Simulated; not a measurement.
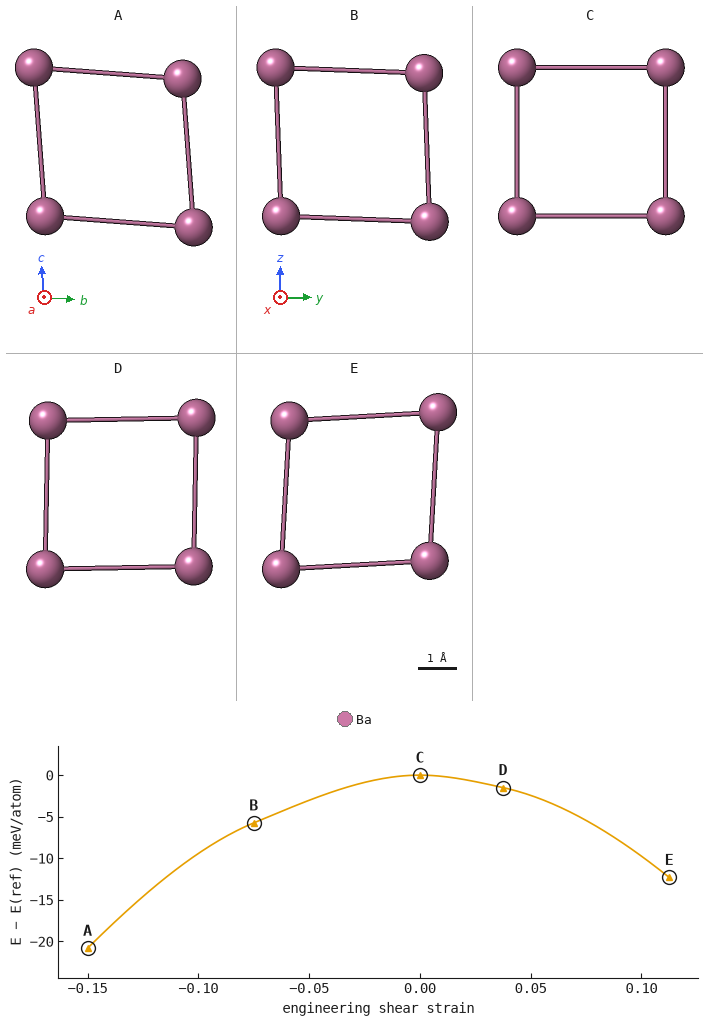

A scan of a crystal of Ba (Pm-3m): the cell is strained in shear in the yz plane, with the atoms kept at their fractional coordinates. x, y and z are the Cartesian axes of the input. The lettered frames are marked on the plot. Style: ball-and-stick. Shown: the cell of the calculation, along the a axis.

Method: DFT PBEsol, scalar-relativistic, plane waves, PAW. (plane-wave cutoff 420 eV; k-point mesh 12 × 12 × 12; occupations gaussian; smearing width 0.15 eV; no spin polarisation). Energies (free energies at the smearing named) are counted from the cell as listed in its source, which wasn't relaxed.

**Describe the profile.**

Of the computed points the lowest is at the strain −0.15, −20.8 meV/atom. A local maximum lies at 0.00 (0.0 meV/atom). The energy is still falling at the end of the range, so the minimum along this coordinate lies there or beyond. The end points stand at −20.8 meV/atom (−0.15) and −12.3 meV/atom (0.1125). The distortion takes the space group from Pm-3m to Cmmm. At the strain −0.15 the cell of the drawing goes b 3.918 → 3.929 Å, c 3.918 → 3.929 Å, α 90.0° → 98.6°.

Time and hardware: 4 of the runs behind this (PBEsol single point) took 1.8 to 5.9 s of wall time each, on one thread (processor not recorded). The program was a development build.
